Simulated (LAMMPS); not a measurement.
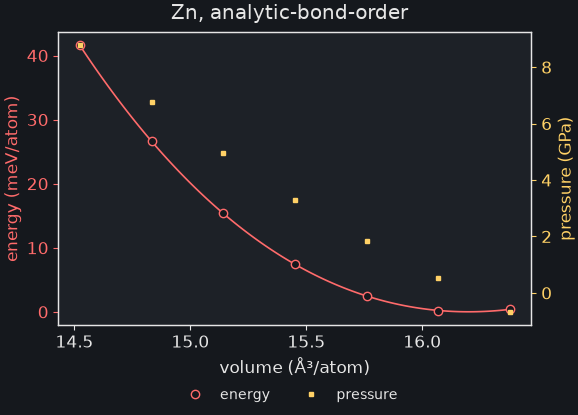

Caption: Energy and pressure against volume for Zn, space group Im-3m (No. 229).

A third-order Birch–Murnaghan fit gives V0 = 16.20 Å³/atom, B0 = 63 GPa and B′ = 4.4. The energy is 41.57 meV/atom at volume 14.52 Å³/atom and 0.38 meV/atom at 16.38 Å³/atom; the lowest computed point is at volume 16.07 Å³/atom (0.21 meV/atom), and no other minimum shows. The pressure falls from 8.77 GPa at volume 14.52 Å³/atom to −0.67 GPa at 16.38 Å³/atom, and changes sign near 16.20 Å³/atom.

How it was computed, with LAMMPS 22 Jul 2025 update 4: interatomic potential or force field; energies at scaled volumes of the given cell, shape and fractions fixed unless a setting frees them, counted from the fit's minimum, third-order Birch-Murnaghan fit.

- method: analytic-bond-order
- potentials: CdTeZn.bop.table

Cell as given: a = 2.718 Å, b = 2.718 Å, c = 2.718 Å, α = 109.47°, β = 109.47°, γ = 109.47°; 1 atom.

Input of the run:
```
units metal
atom_style atomic
boundary p p p
atom_modify map array
read_data data.Zn
pair_style bop
pair_coeff * * CdTeZn.bop.table Cd Te Zn
comm_modify cutoff 16.0
neighbor 2.0 bin
neigh_modify every 1 delay 0 check yes one 10000 page 200000
thermo_style custom step temp pe ke etotal press pxx pyy pzz pyz pxz pxy lx ly lz xy xz yz fmax
thermo_modify norm no format float %.10g
thermo 1
dump d all custom 1 dump.txt id type xsu ysu zsu fx fy fz
dump_modify d sort id format float %.9g
run 0
undump d
thermo 0
thermo_style custom step pe press vol pxx pyy pzz pyz pxz pxy fmax
thermo_modify norm no format float %.10g
change_box all x scale 0.979586108716 y scale 0.979586108716 z scale 0.979586108716 xy final $(xy*0.979586108716) xz final $(xz*0.979586108716) yz final $(yz*0.979586108716) remap units box
run 0
print "eos $(vol/atoms:%.8f) $(pe/atoms:%.9f) $(press:%.4f)"
change_box all x scale 1.007042485551 y scale 1.007042485551 z scale 1.007042485551 xy final $(xy*1.007042485551) xz final $(xz*1.007042485551) yz final $(yz*1.007042485551) remap units box
run 0
print "eos $(vol/atoms:%.8f) $(pe/atoms:%.9f) $(press:%.4f)"
change_box all x scale 1.006896769663 y scale 1.006896769663 z scale 1.006896769663 xy final $(xy*1.006896769663) xz final $(xz*1.006896769663) yz final $(yz*1.006896769663) remap units box
run 0
print "eos $(vol/atoms:%.8f) $(pe/atoms:%.9f) $(press:%.4f)"
change_box all x scale 1.006756961724 y scale 1.006756961724 z scale 1.006756961724 xy final $(xy*1.006756961724) xz final $(xz*1.006756961724) yz final $(yz*1.006756961724) remap units box
run 0
print "eos $(vol/atoms:%.8f) $(pe/atoms:%.9f) $(press:%.4f)"
change_box all x scale 1.006622709560 y scale 1.006622709560 z scale 1.006622709560 xy final $(xy*1.006622709560) xz final $(xz*1.006622709560) yz final $(yz*1.006622709560) remap units box
run 0
print "eos $(vol/atoms:%.8f) $(pe/atoms:%.9f) $(press:%.4f)"
change_box all x scale 1.006493688448 y scale 1.006493688448 z scale 1.006493688448 xy final $(xy*1.006493688448) xz final $(xz*1.006493688448) yz final $(yz*1.006493688448) remap units box
run 0
print "eos $(vol/atoms:%.8f) $(pe/atoms:%.9f) $(press:%.4f)"
change_box all x scale 1.006369598483 y scale 1.006369598483 z scale 1.006369598483 xy final $(xy*1.006369598483) xz final $(xz*1.006369598483) yz final $(yz*1.006369598483) remap units box
run 0
print "eos $(vol/atoms:%.8f) $(pe/atoms:%.9f) $(press:%.4f)"
```

Run as:
```bash
lmp -in in.lammps -log none -nocite
```

Cost: a run of the LAMMPS calculation behind this took 0.18 s of wall time on one thread of Arm Neoverse V2. The host was shared, so the time is rough.
